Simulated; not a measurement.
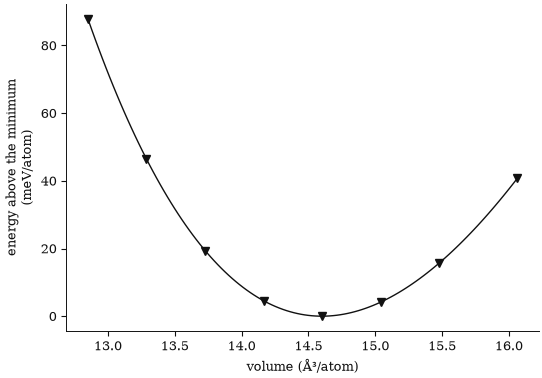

Plotted: energy above the minimum against volume.

Method: third-order Birch-Murnaghan fit to density functional energies at scaled volumes of the given relaxed cell, shape and atoms relaxed at each volume (as far as symmetry leaves them free); energies count from the fitted minimum; plane waves with PAW datasets, Γ-centred k mesh. Level: r2SCAN, no spin polarisation.

Q: For which of these solids was it computed?
A. Ru, P6_3/mmc (No. 194)
B. InSb, F-43m (No. 216)
C. Al₃Cu, P4/mmm (No. 123)

A: C, Al₃Cu: energy above the minimum from 0.0 meV/atom to 87.8 meV/atom, V0 14.6 Å³/atom, B0 106 GPa. The others give: InSb, energy above the minimum from 0.0 meV/atom to 88.7 meV/atom, V0 35.22 Å³/atom, B0 43.5 GPa; Ru, energy above the minimum from 0.0 meV/atom to 261.4 meV/atom, V0 13.49 Å³/atom, B0 337 GPa.

For InSb, limits of the calculation: a crossing between the sampled k points may be missed; the gap is small or closes, and spin-orbit coupling could change it.

Cost: 24 of the runs behind this (inputs of 2 to 4 atoms) took 19 to 90 s of wall time each (median 31 s), on one thread of various AMD EPYC, Arm Neoverse and Intel Xeon processors. The hosts were shared, and the program was a development build.
